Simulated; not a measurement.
The compound is CuCl (space group P6_3mc, No. 186), taken as the end point of a relaxation with the program, DFT PBE, scalar-relativistic, plane waves, PAW.

```yaml
crystal:
  lattice:
    - [3.82077, 0.00000, 0.00000]
    - [-1.91039, 3.30889, 0.00000]
    - [0.00000, 0.00000, 6.31272]
  atoms:
    - { symbol: Cu, position: [0.33333, 0.66667, 0.00759] }
    - { symbol: Cu, position: [0.66667, 0.33333, 0.50759] }
    - { symbol: Cl, position: [0.33333, 0.66667, 0.37741] }
    - { symbol: Cl, position: [0.66667, 0.33333, 0.87741] }
```

Bonds are taken as Cl–Cu below 2.6 Å. The graph is simplified in the usual way: terminal and isolated atoms are pruned, two-connected atoms become edges.

What net does this leave?

The result is a uninodal 4-connected, three-periodic net: Cu and Cl are 4-connected nodes. It is the lon net, known from lonsdaleite, wurtzite and tridymite. It is a single net, without interpenetration.

| node | links | point symbol | coordination sequence |
| --- | --- | --- | --- |
| Cu and Cl | 4 | 6⁶ | 4 12 25 44 67 96 |

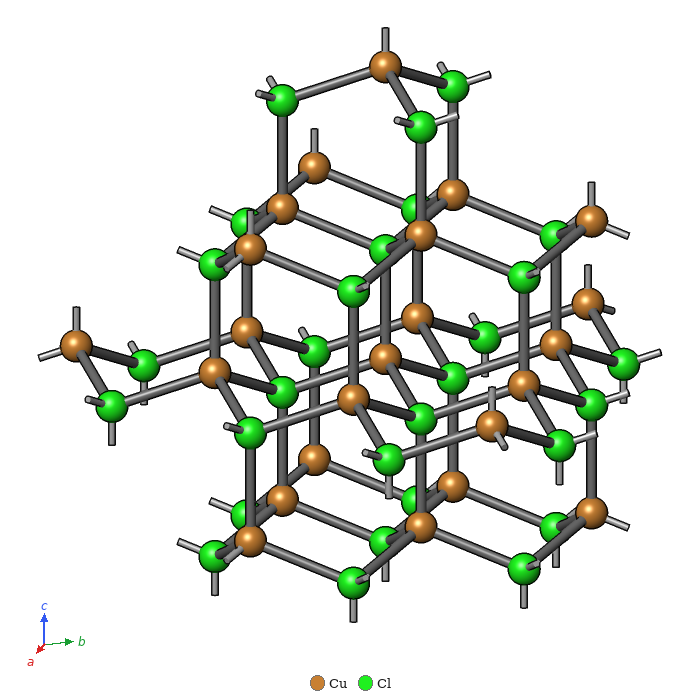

Nodes are coloured by element. Edges to nodes outside the piece are drawn as stubs.

Run time: a run of the PBE cell relaxation behind this (4 atoms in its input) took 28 s of wall time on 4 threads of Intel Xeon Platinum 8488C (Sapphire Rapids), with a peak memory of 0.56 GiB. The host was shared with other jobs. The program was a development build.
